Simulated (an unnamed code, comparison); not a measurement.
System: CsPbBr₃ (orthorhombic perovskite), space group Pnma (No. 62).

Computed with the unnamed code: density functional and related methods for the ideal system with static nuclei, beside a published experiment.

```csv
setting,value
measurement temperature,300 K
method,r2SCAN
wave cutoff,500 eV
k mesh,4x4x4
```

The measurement: powder X-ray diffraction; powder.

What does the calculation give for the comparison of calculated and measured values of the lattice constant? The cases: a; c; b.

The mean deviation, computed less measured, is 0.07 Å and the mean absolute deviation 0.13 Å. The largest miss is that of a: 8.46 computed against 8.26 Å measured. The values, computed (measured): a 8.46 (8.26); c 8.12 (8.22); b 11.81 (11.72).

```csv
value,computed lattice constant (Å),measured
a,8.46,8.26
c,8.12,8.22
b,11.81,11.72
```

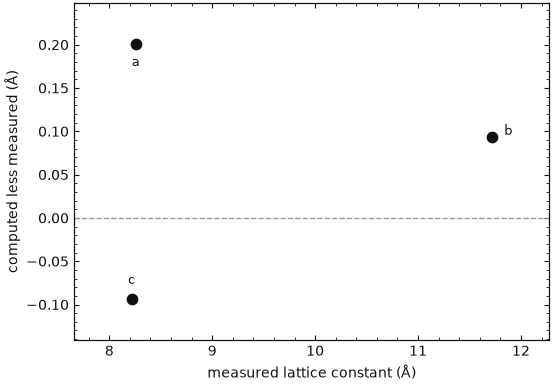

The deviations are plotted against the measured values.

Notes kept with the whole set of runs made for this paper; some concern runs or levels that aren't shown here:
- Cells, moduli and phonons were computed without spin-orbit coupling.

Time and hardware: 5 of the runs behind this (unnamed code; inputs of 20 atoms) needed 1.8 to 3.2 min of wall time each (median 2.5 min), on 8 threads of Intel Xeon 6975P-C (Granite Rapids) or Intel Xeon at 2.7 GHz. Among them: r2SCAN cell relaxation, 3.2 min. The hosts were shared, and the unnamed code was a development build.
